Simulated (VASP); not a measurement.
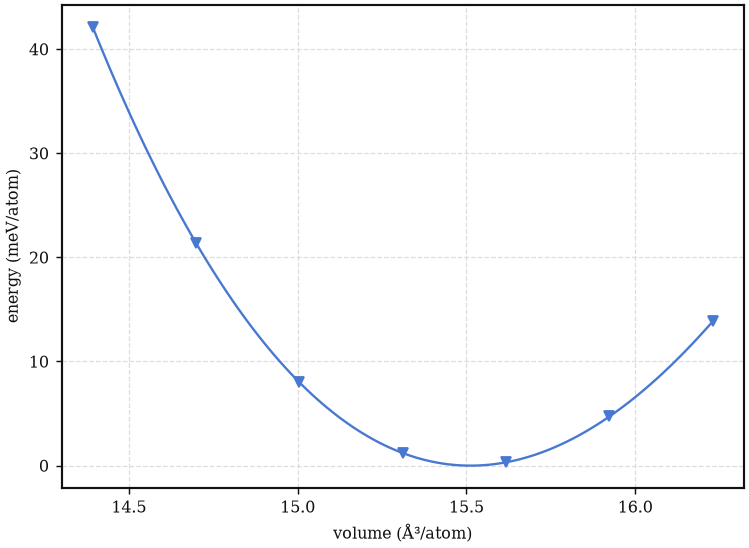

The figure shows the energy against volume for CeO, space group Fm-3m (No. 225).

Cell as given: a = 3.512 Å, b = 3.512 Å, c = 3.512 Å, α = 60.00°, β = 60.00°, γ = 60.00°; 2 atoms.

How it was computed, with VASP 6.6.1: plane-wave DFT, collinear spins; energies at scaled volumes of the given cell, shape and fractions fixed, counted from the fit's minimum, third-order Birch-Murnaghan fit. Level: PBE, collinear spin.

- k mesh: 9×9×9
- occupations: Fermi–Dirac
- smearing width: 0.05 eV
- potentials: VASP PAW PBE potentials, recommended
- wave cutoff: 520 eV

This calculation gives: equilibrium volume 15.51 Å³/atom and bulk modulus 146 GPa.

Now Ce is replaced by Yb on all its sites, which gives YbO in the same structure. How do these quantities change?

The equilibrium volume falls from 15.51 to 13.98 Å³/atom (−10 %) and the bulk modulus falls from 146 to 115 GPa (−21 %).

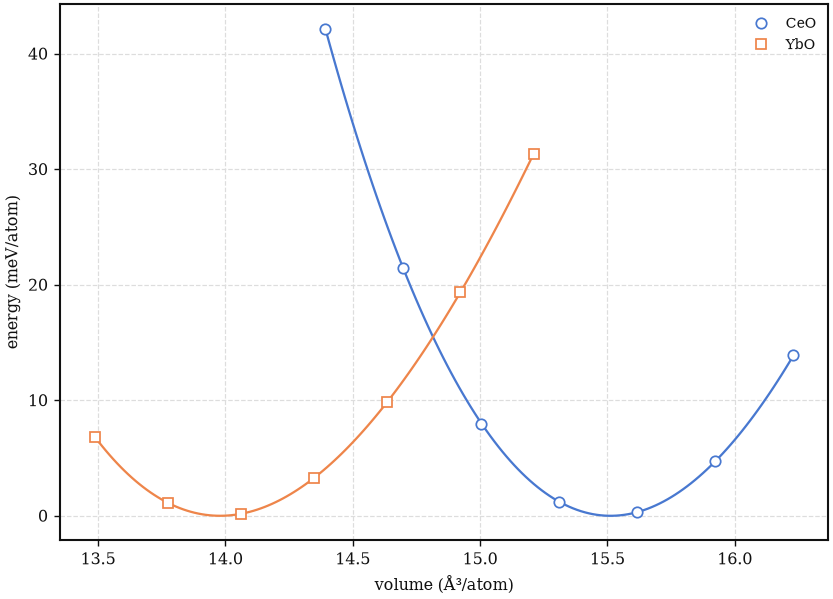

The two results together.

For CeO, limits of the calculation: may lie on a higher state.

V0 and the bulk modulus come from third-order Birch–Murnaghan fits.

Wall time of the runs with 2 atoms in the input: PBE equation of state (14 runs), 1.8 to 24 min each; PBE single point (2 runs), 2.2 to 3.9 min each. They ran on one MPI rank of AMD EPYC 7R43 (Zen 3). Launch command: `mpirun -np 1 vasp_std > vasp.out`. This isn't a like-for-like benchmark. The hosts were shared with other jobs.
